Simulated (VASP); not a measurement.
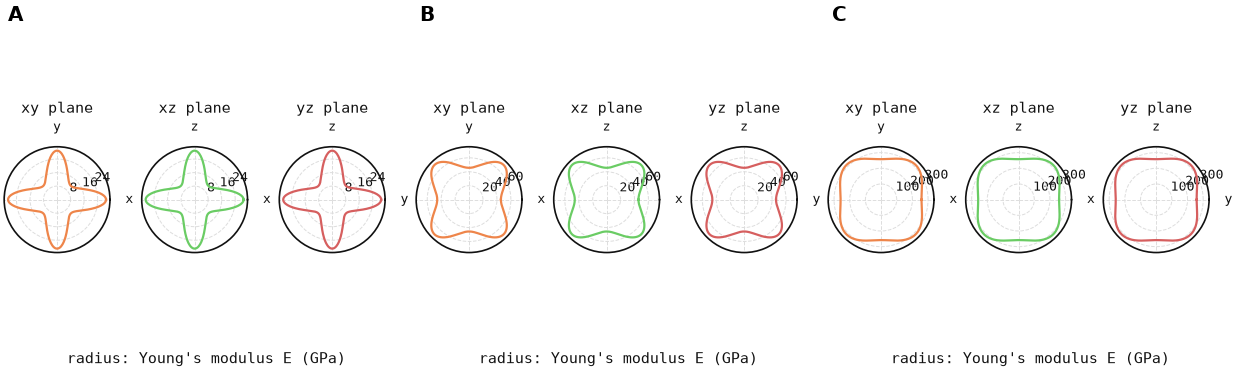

Each panel shows the Young's modulus as a function of direction in the xy, xz and yz planes for one of these solids: InAs, F-43m (No. 216), 28.2 Å³/atom; KI, Fm-3m (No. 225), 43.2 Å³/atom; MgO, Fm-3m (No. 225), 9.3 Å³/atom.

Calculation (VASP 6.6.1): plane-wave DFT, no spin polarisation; elastic constants in Voigt order on the axes of the given cell. Level: PBEsol.

### Which panel belongs to which solid?

A is KI (E along x, y, z: 29, 29, 29 GPa); B is InAs (E along x, y, z: 45.7, 45.7, 45.7 GPa); C is MgO (E along x, y, z: 258, 258, 258 GPa).

Timing: 3 timed runs behind this (PBEsol elastic-constant) needed 3.5 to 30 min of wall time each, on one MPI rank of Intel Xeon 6975P-C (Granite Rapids) or Intel Xeon Platinum 8488C (Sapphire Rapids). Shared hosts.
